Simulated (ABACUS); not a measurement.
# Energy of ScAl along an even scaling of the cell

System: ScAl (Pm-3m, 2 atoms in the cell).
Method: Kohn-Sham DFT of a periodic cell, PBE, PseudoDojo NC SR 0.4.1 PBE standard, no spin polarisation (ABACUS 3.10.1).

The 7 runs differ only in the geometry, by an even scaling of the cell at fixed fractional positions. The structure derives from a Materials Project entry.

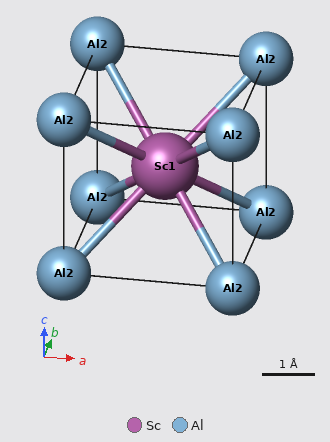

Figure 1. The structure of run 4 (ball-and-stick view of the cell of the calculation, seen at an oblique angle; atoms are numbered from 1 in the order of the input).

**Input of run 4**
```
INPUT_PARAMETERS
suffix              ScAl
calculation         scf
basis_type          lcao
pseudo_dir          ./
orbital_dir         ./
symmetry            1
dft_functional      pbe
ecutwfc             100
pseudo_rcut         10
nspin               1
nbands              11
ks_solver           genelpa
smearing_method     fd
smearing_sigma      0.00367493
scf_thr             1e-07
scf_nmax            100
mixing_type         broyden
mixing_beta         0.7
cal_force           1
cal_stress          1
out_mul             1
```

**File STRU of run 4**
```
ATOMIC_SPECIES
Sc 44.9559 Sc.upf
Al 26.9815 Al.upf

NUMERICAL_ORBITAL
Sc_confined-atom_8au_3s2p2d1f.orb
Al_confined-atom_8au_2s2p1d.orb

LATTICE_CONSTANT
1.8897261246

LATTICE_VECTORS
3.3703489700 0.0000000000 0.0000000000
0.0000000000 3.3703489700 0.0000000000
0.0000000000 0.0000000000 3.3703489700

ATOMIC_POSITIONS
Direct

Sc
0.0
1
0.5000000000 0.5000000000 0.5000000000 1 1 1

Al
0.0
1
0.0000000000 0.0000000000 0.0000000000 1 1 1
```

**File KPT of run 4**
```
K_POINTS
0
Gamma
8 8 8 0 0 0
```

Command:
```bash
OMP_NUM_THREADS=1 mpirun -np 4 abacus > log
```

Run 5 differs from it as follows:
```diff
-3.3703489700 0.0000000000 0.0000000000
-0.0000000000 3.3703489700 0.0000000000
-0.0000000000 0.0000000000 3.3703489700
+3.3926698123 0.0000000000 0.0000000000
+0.0000000000 3.3926698123 0.0000000000
+0.0000000000 0.0000000000 3.3926698123
```

**Results, with one run withheld**

| run | volume per atom (Å³) | free energy per atom, from the lowest run given (meV) | pressure (GPa) |
| --- | --- | --- | --- |
| 1 | 17.994 | 27.34 | 6.70 |
| 2 | 18.377 | 13.78 | 4.69 |
| 3 | 18.759 | 4.79 | 2.85 |
| 4 | 19.142 | 0.00 | 1.19 |
| 5 | 19.525 | ? | ? |
| 6 | 19.908 | 1.43 | −1.69 |
| 7 | 20.291 | 7.02 | −2.94 |

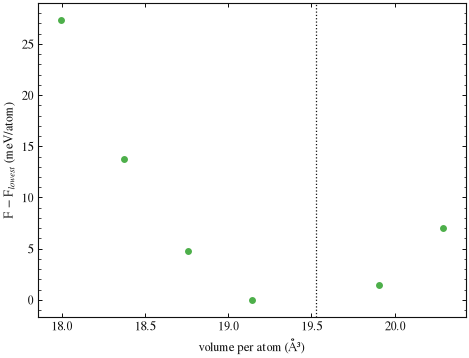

Figure 2. Free energy per atom of the runs given; the dotted line marks run 5.

Estimate the energy of run 5 from the others.

A cubic polynomial in V^(−2/3) (the Birch–Murnaghan form), fitted to the 6 runs given, misses them by at most 0.02 meV per atom. With x = V^(−2/3) − 0.14020 Å⁻², it reads F = 0.79677 + 2012.3 x + 5.3217e+05 x² − 3.9971e+05 x³ (meV per atom). At run 5 it gives −1.02 meV per atom, and the run itself gives −1.01. The slope of the fit gives a pressure −dF/dV of −0.32 GPa there, and the run prints −0.32 GPa. The fit has its minimum at 19.440 Å³ per atom, where V d²F/dV² gives 74.9 GPa: the bulk modulus at this level, since symmetry fixes the shape and the positions.

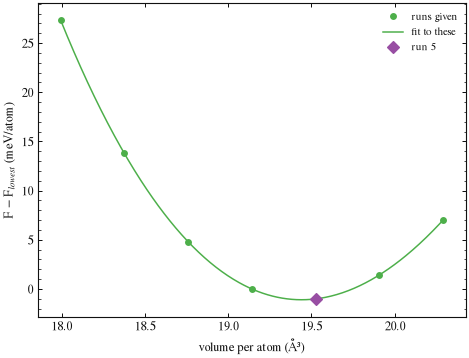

Figure 3. The fit and the withheld run.

**Some lines of the output (run 5)**
```
[...]
                             Volume (A^3) = 39.0503
 E_Fermi        0.7056364879         9.6006769516
 E_Fermi        0.6874066781         9.3526476655
 E_Fermi        0.6963043314         9.4737064487
 E_Fermi        0.6928836285         9.4271653983
 E_Fermi        0.6932265545         9.4318311457
 E_Fermi        0.6931950765         9.4314028665
 E_Fermi        0.6932040321         9.4315247128
 E_KS(sigma->0) -101.4828090429      -1380.7444520295
 E_Fermi        0.6932031717         9.4315130072
 final etot is -1380.7493589 eV
 EFERMI = 9.4315130072 eV
 TOTAL-PRESSURE: -3.242394 KBAR
 !FINAL_ETOT_IS -1380.7493588864722369 eV
```

Notes: Points of doubt noted for this run: home made orbitals.

Wall times with 2 atoms in the input: PBE equation of state (6 runs), 4.6 to 6.5 s each; PBE single point, 6.6 s. They ran on 4 MPI ranks of Intel Xeon at 2.8 GHz (Skylake/Cascade Lake). The times give a sense of scale, and aren't a controlled comparison. The hosts were shared with other jobs.
